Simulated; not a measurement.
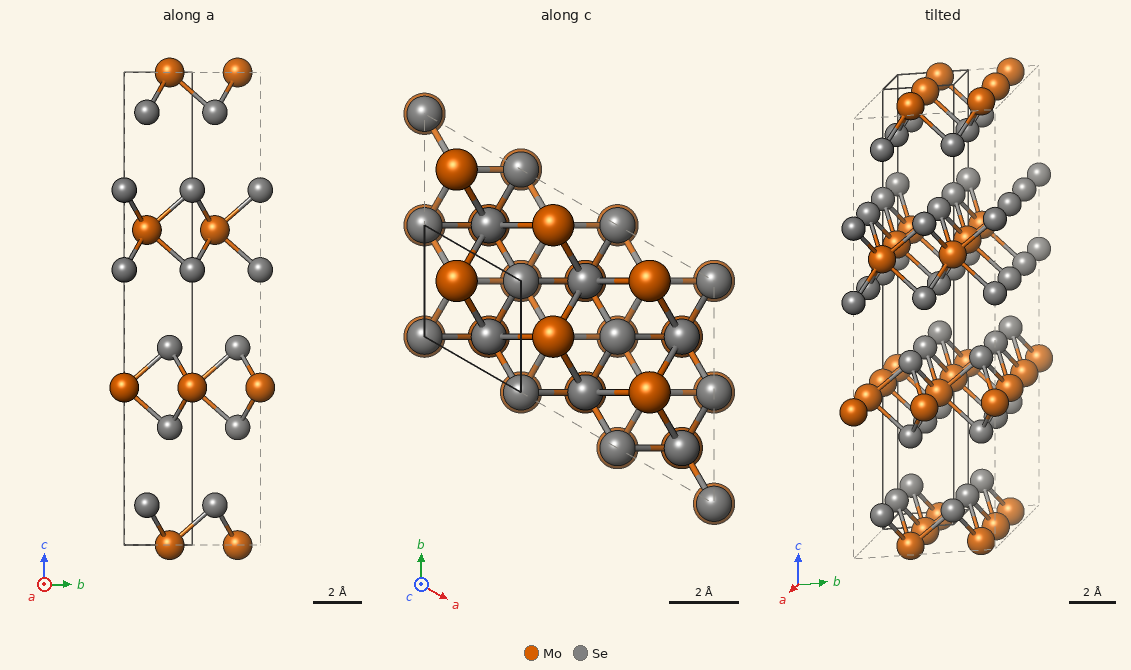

Shown here is a ball-and-stick view of the crystal, taken along the a axis, along the c axis and slightly off an axis. Shown are 3×2×1 repeats of the conventional unit cell, one of them outlined in solid lines. Cell: a = 3.272 Å, b = 3.272 Å, c = 19.696 Å, α = 90.00°, β = 90.00°, γ = 120.00°.

What is this?

- The formula is MoSe2.
- The lattice is rhombohedral (trigonal R) and the space group R3m (No. 160).
- It has 9 atoms to the cell (3 Mo, 6 Se).
- The coordination shell of Mo holds six Se in a trigonal prismatic arrangement at about 2.5 Å. The neighbours of Se are three Mo in a trigonal pyramidal arrangement at about 2.5 Å. Not all metal-metal contacts are counted.
- The bonds build MoSe2 layers parallel to (001).

The initial geometry was a structure as deposited in the Crystallography Open Database. Earlier steps of the study may have refined or changed the cell and positions. The program was used for an electronic-structure calculation on it.

A run of the PBEsol single point behind this (3 atoms in its input) took 36 s (wall time) on one thread of Intel Xeon Platinum 8259CL (Skylake/Cascade Lake), with a peak memory of 0.56 GiB. The host was shared, so the time is rough. The program was a development build.
